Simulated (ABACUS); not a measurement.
# Energy of CoO along an even scaling of the cell

System: CoO (R-3m, 2 atoms in the cell).
Method: Kohn-Sham DFT of a periodic cell, PBE, PseudoDojo NC SR 0.4.1 PBE standard, spin-polarised (ABACUS 3.10.1).

The 7 runs differ only in the geometry, by an even scaling of the cell at fixed fractional positions. The structure derives from a Materials Project entry.

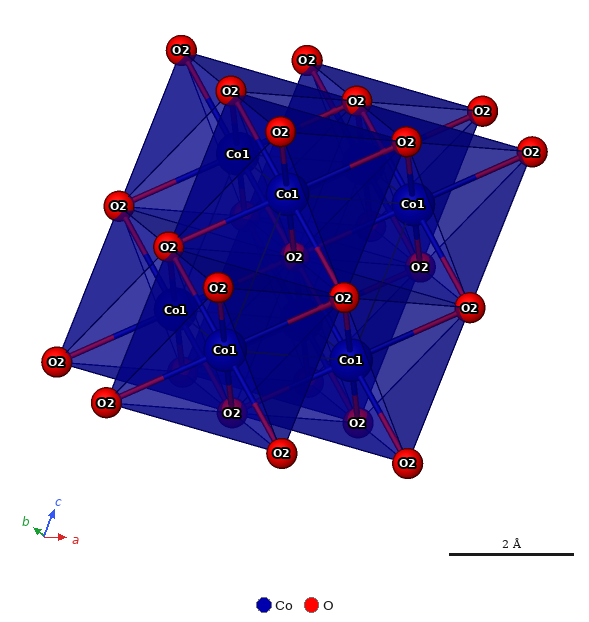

Figure 1. The structure of run 4 (polyhedral view of the cell of the calculation, seen at an oblique angle; polyhedra are completed across the faces of the cell; atoms are numbered from 1 in the order of the input).

## Input file of run 4
```
INPUT_PARAMETERS
suffix              CoO
calculation         scf
basis_type          pw
pseudo_dir          ./
symmetry            1
dft_functional      pbe
ecutwfc             97
pseudo_rcut         10
nspin               2
nbands              17
ks_solver           dav
smearing_method     fd
smearing_sigma      0.00367493
scf_thr             1e-08
scf_nmax            100
mixing_type         broyden
mixing_beta         0.4
cal_force           1
cal_stress          1
kpar                4
```

## File STRU of run 4
```
ATOMIC_SPECIES
Co 58.9332 Co.upf
O 15.9990 O.upf

LATTICE_CONSTANT
1.8897261246

LATTICE_VECTORS
1.5054695445 0.8691832468 2.4399269062
-1.5054695445 0.8691832468 2.4399269062
0.0000000000 -1.7383664936 2.4399269062

ATOMIC_POSITIONS
Direct

Co
0.0
1
0.0000000000 0.0000000000 0.0000000000 1 1 1 mag 2

O
0.0
1
0.5000000000 0.5000000000 0.5000000000 1 1 1 mag 0
```

## File KPT of run 4
```
K_POINTS
0
Gamma
11 11 11 0 0 0
```

Command:
```bash
OMP_NUM_THREADS=1 mpirun -np 4 abacus > log
```

Lattice vectors (Å) and fractional positions of run 4:
```
   1.505470    0.869183    2.439927
  -1.505470    0.869183    2.439927
   0.000000   -1.738366    2.439927
Co  0.000000  0.000000  0.000000
O   0.500000  0.500000  0.500000
```

Run 5 differs from it as follows:
```diff
-1.5054695445 0.8691832468 2.4399269062
--1.5054695445 0.8691832468 2.4399269062
-0.0000000000 -1.7383664936 2.4399269062
+1.5154398320 0.8749395950 2.4560858334
+-1.5154398320 0.8749395950 2.4560858334
+0.0000000000 -1.7498791900 2.4560858334
```

## Results, with one run withheld

| run | volume per atom (Å³) | free energy per atom, from the lowest run given (meV) | pressure (GPa) |
| --- | --- | --- | --- |
| 1 | 9.003 | 21.40 | 12.25 |
| 2 | 9.195 | 9.35 | 7.89 |
| 3 | 9.387 | 2.32 | 3.81 |
| 4 | 9.578 | 0.00 | 0.03 |
| 5 | 9.770 | ? | ? |
| 6 | 9.961 | 8.15 | −6.70 |
| 7 | 10.153 | 17.86 | −9.58 |

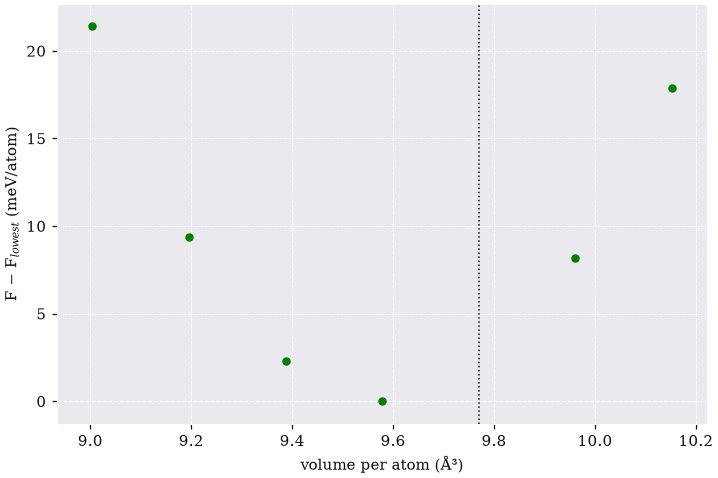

Figure 2. Free energy per atom of the runs given; the dotted line marks run 5.

Fit the runs given and predict run 5.

A cubic polynomial in V^(−2/3) (the Birch–Murnaghan form), fitted to the 6 runs given, misses them by at most 0.04 meV per atom. With x = V^(−2/3) − 0.22244 Å⁻², it reads F = 0.18147 + 377.45 x + 2.4644e+05 x² − 5.838e+05 x³ (meV per atom). At run 5 it gives 2.08 meV per atom, and the run itself gives 2.07. The slope of the fit gives a pressure −dF/dV of −3.43 GPa there, and the run prints −3.51 GPa. The two needn't agree exactly: the fit is approximate, and the printed stress carries an error of its own. The fit has its minimum at 9.581 Å³ per atom, where V d²F/dV² gives 181 GPa. Cell shape and fractional positions are held, so this is the stiffness under even scaling; the relaxed bulk modulus wasn't computed.

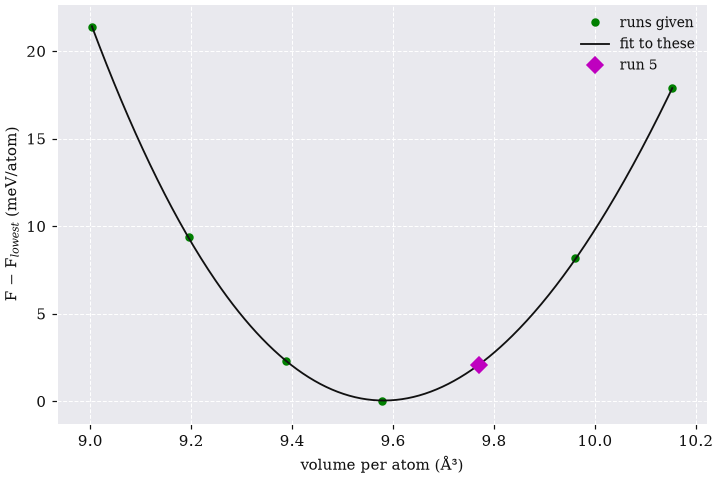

Figure 3. The fit and the withheld run.

## Some lines of the output (run 5)
```
[...]
 E_Fermi        1.0178429948         13.8484643993
 E_Fermi        1.0284916538         13.9933468368
 E_Fermi        1.0228156383         13.9161206838
 E_Fermi        1.0244016792         13.9376998775
 E_Fermi        1.0254566270         13.9520531791
 E_Fermi        1.0255149233         13.9528463412
 E_Fermi        1.0255663145         13.9535455539
 E_Fermi        1.0255399457         13.9531867879
 E_KS(sigma->0) -339.0655579805      -4613.2235840841
 E_Fermi        1.0255531989         13.9533671072
 final etot is -4613.2393401 eV
 EFERMI = 13.953367107 eV
 TOTAL-PRESSURE: -35.070647 KBAR
 !FINAL_ETOT_IS -4613.2393401225335765 eV
```

Time and hardware: 7 timed runs behind this (PBE equation of state; inputs of 2 atoms) took 42 to 57 s of wall time each (median 47 s), on 4 MPI ranks of Intel Xeon Platinum 8488C (Sapphire Rapids). The hosts were shared with other jobs, which can slow a run.
